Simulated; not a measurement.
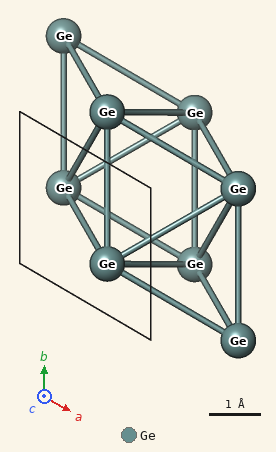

This is the input geometry for a relaxation of crystalline Ge (set up in Cmcm). Style: ball-and-stick. Shown: the cell of the calculation, repeated 2 × 2 × 1 with one cell outlined, along the c axis.

The run lets cell and atoms move.

These are results of Kohn-Sham DFT of a periodic cell, PBE with D4, built-in PAW, not measurements.

Input file:
```yaml
crystal:
  lattice:
    - [1.488052925, -2.59468961, 0.0]
    - [1.488052925, 2.59468961, 0.0]
    - [0.0, 0.0, 4.72759579]
  atoms:
    - { symbol: Ge, position: [0.33344663, 0.66655337, 0.25] }
    - { symbol: Ge, position: [0.66655337, 0.33344663, 0.75] }
hamiltonian:
  xc: pbe
  pseudopotentials: { kind: paw }
  dispersion: d4
kpoints:
  mp_grid: { grid: [10, 10, 6] }
scf:
  occupations: { method: fermi_dirac, width: 0.05 }
output:
  forces: true
  stress: true
  eigenvalues: true
  write_density: true
  write_potential: true
  elf: true
  volumetric_format: npy
relax:
  f_tol: 0.01
  max_steps: 40
  cell: { stress_tol: 0.05 }
```

Command:
```bash
dft run input.yaml --threads 2 --pin off --max-ram 5632MiB --backend cpu --events-out ev --progress --plain --runs-dir out
```

> Where does the relaxation end?

The largest moves relative to the cell, 0.82 Å, are those of Ge atoms. The drawn cell changes as follows: a = b 2.991 → 2.858 Å (−4.5 %), c 4.728 → 5.236 Å (+10.7 %), γ 120.3° → 120.0°; the volume changes by +1.4 %. Among the contacts that change: Ge–Ge 2.924 → 3.875 Å, Ge–Ge 2.928 → 2.618 Å, Ge–Ge 2.991 → 2.858 Å. Within 0.06 Å the space group is P6_3/mmc at the start and P6/mmm at the end; at a tighter tolerance it can be lower. The energy falls by 73.7 meV per atom in 20 accepted moves (25 points after the start). Largest force component: 0.00069 eV/Å at the start, under 0.0001 eV/Å at the end. The pressure goes from 1.04 to 0.00 GPa. The line search rejected the trial steps at points 12, 16, 18 of the run, counted from 0. At 2 points the geometry stayed and the basis and grid were re-selected for the new cell (energy shift of 0.8 meV per atom at most each time).

The end point in the same view:

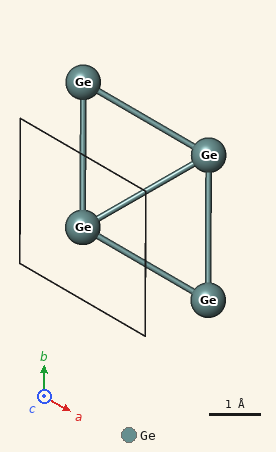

Run time: a run of the PBE+D4 cell relaxation behind this (2 atoms in its input) took 54 s of wall time on 2 threads of Arm Neoverse V2, with a peak memory of 0.36 GiB. The host was shared with other jobs. The program was a development build.
